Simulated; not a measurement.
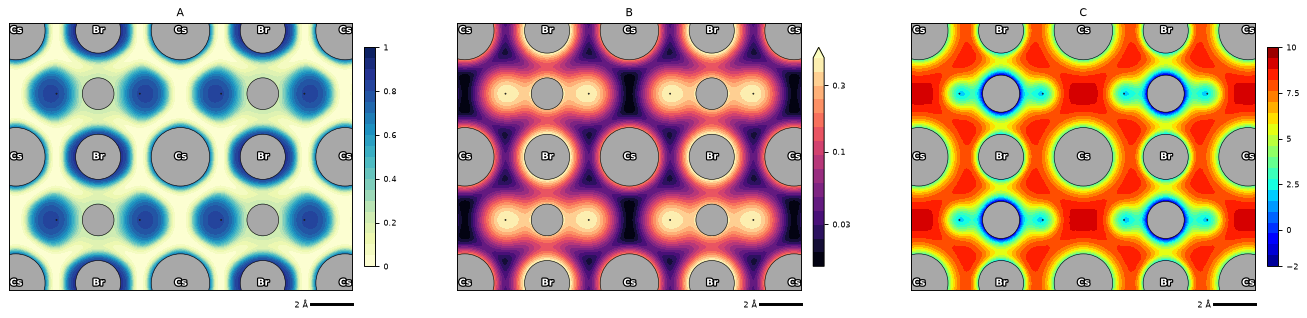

CsSn2Br5: 3 fields on the (110) plane of the conventional cell, with unlabelled colour scales. Grey discs cover the atomic cores.

Space group I4/mcm; a structure from a database of computed crystals, not necessarily the ambient phase.

Theory: DFT, PBE, plane-wave PAW, default files, scalar-relativistic, frozen cores not responding.

The panels show electron localisation function, electrostatic potential energy of an electron and valence pseudo-density in some order. Assign them.

Panel A: electron localisation function. Panel B: valence pseudo-density. Panel C: electrostatic potential energy of an electron (low next to the atoms, rising into the space between them). From the grid: Cs–Br (3.94 Å): ρ is about 0.04 e/Å³ halfway; the ELF is about 0 at the midpoint; an ionic contact with no shared pair.

The run behind this (16 atoms in its input) took 51 s of wall time on one thread of Intel Xeon 6975P-C (Granite Rapids). The host was shared, so the time is rough. The program was a development build.
